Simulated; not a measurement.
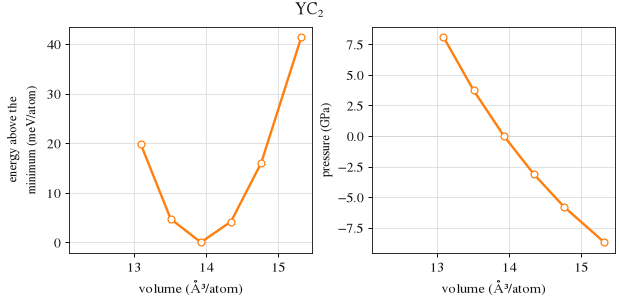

The figure shows the energy above the minimum and pressure against volume for YC₂, space group I4/mmm (No. 139).

The given structure:
```yaml
crystal:
  lattice:
    - [-1.83754, 1.83754, 3.09321]
    - [1.83754, -1.83754, 3.09321]
    - [1.83754, 1.83754, -3.09321]
  atoms:
    - { symbol: Y, position: [0.00000, 0.00000, 0.00000] }
    - { symbol: C, position: [0.39553, 0.39553, 0.00000] }
    - { symbol: C, position: [0.60447, 0.60447, 0.00000] }
```

How it was computed, with an electronic-structure code: third-order Birch-Murnaghan fit to density functional energies at scaled volumes of the given relaxed cell, shape and atoms relaxed at each volume (as far as symmetry leaves them free); energies count from the fitted minimum; plane waves with PAW datasets, Γ-centred k mesh. Level: r2SCAN, no spin polarisation.

- wave cutoff: 500 eV
- k mesh: 16×16×16
- occupations: Gaussian
- smearing width: 0.1 eV

The points at volume 12.255 Å³/atom and 12.673 Å³/atom are left out of the plot. What values does the calculation give there?

```tsv
volume (Å³/atom)	energy above the minimum (meV/atom)	pressure (GPa)
12.255	89.6	19.29
12.673	47.4	13.23
```

Wall times with 3 atoms in the input, where recorded: r2SCAN cell relaxation, 99 s; r2SCAN fixed-volume relaxation (7 runs), 81 s to 3.7 min each. They ran on one thread of Arm Neoverse V2 or Intel Xeon at 2.5 GHz (Skylake/Cascade Lake). Each time covers all that its run computed. The hosts were shared, and the program was a development build.
